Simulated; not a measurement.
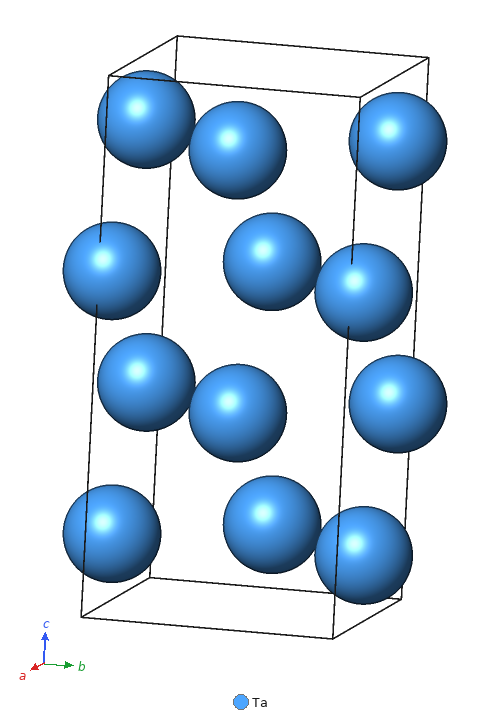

Spheres-only model, viewed slightly off an axis. The lines enclose the conventional unit cell; boundary atoms appear with their images.

Ta, space group C2/m (No. 12), a = 3.32 Å, b = 4.69 Å, c = 9.48 Å, α = 90.00°, β = 98.05°, γ = 90.00°.

Calculation details: unnamed code, DFT PBE, scalar-relativistic, plane waves, PAW; a kinetic-energy cutoff of 420 eV, k-points about 0.11 Å⁻¹ apart, Gaussian smearing of 0.15 eV, no spin polarisation.

**How large a gap does the method give, if there is one?**

No gap: in this calculation bands cross the Fermi level.

**Under what pressure is the structure?**

The computed pressure is 4.7 GPa (compressed: it would expand). The stress isn't hydrostatic: its largest component is 8.2 GPa in size.

The structure comes from a structure as deposited in the Crystallography Open Database. The cell was then strained or its atoms displaced on purpose. It was run through an electronic-structure code as a DFT input.

At this level of theory the run's own cell isn't at rest (compressed, at 5 GPa and forces up to 4.1 eV/Å), so its distances can differ from those at equilibrium, the more so the softer the solid.

Time and hardware: the PBE single point behind this (4 atoms in its input) took 72 s (wall time) on 2 threads of Intel Xeon at 2.5 GHz (Skylake/Cascade Lake), with a peak memory of 1.5 GiB. The host was shared, so the time is rough. The program was a development build.
